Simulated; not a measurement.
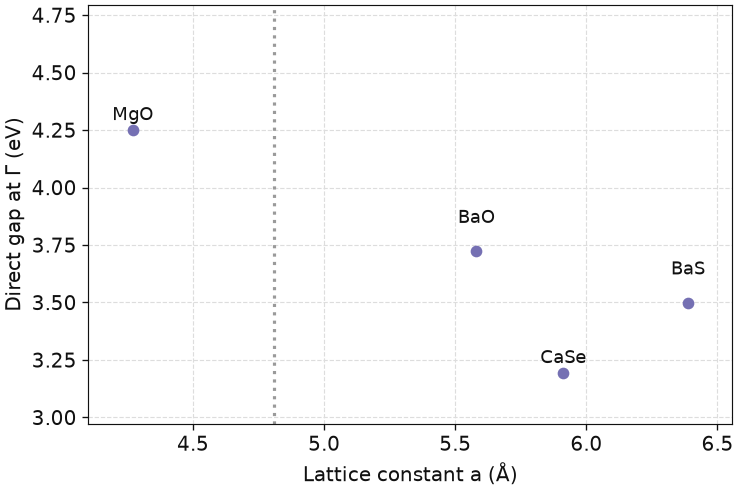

Direct gap at Γ, for five rocksalt crystals against the lattice constant, each in its database cell. All by LAPW with PBEsol, without spin-orbit coupling, no moments; potentials: all-electron LAPW.

| compound | a (Å) | k mesh | Γ (eV) | smallest gap found (eV) |
| --- | --- | --- | --- | --- |
| MgO | 4.270 | 10×10×10 | 4.25 | 4.25 |
| BaO | 5.581 | 8×8×8 | 3.72 | 2.01 |
| CaSe | 5.912 | 8×8×8 | 3.19 | 1.94 |
| BaS | 6.388 | 8×8×8 | 3.50 | 2.08 |

CaO (a = 4.807 Å, dotted line) is left out. Estimate its value at Γ.

A straight line through the other values at Γ gives 3.98 eV. The run gives 4.57 eV at Γ, so the line misses by 0.60 eV: a straight line in the lattice constant doesn't capture this level.

Does the value at Γ follow the lattice constant?

Loosely: it tends to fall by about 0.5 eV per Å (correlation −0.83). More than one element changes from compound to compound, so size isn't the only cause. The lowest value is 3.19 eV (CaSe) and the highest 4.57 eV (CaO).

LDA, GGA and most meta-GGA functionals understate gaps. Spin-orbit coupling is left out, which matters for Ba and Se. CaO and BaO: the cell is a database's computed one. In CaO, BaO, CaSe and BaS the smallest gap is indirect or lies off these points.

Time and hardware: 5 timed runs behind this (inputs of 2 atoms) needed 3.6 to 8.2 s of wall time each (median 6.8 s), on one thread of Arm Neoverse V1 or Arm Neoverse V2 (where recorded). Some hosts were shared with other jobs. The program was a development build.
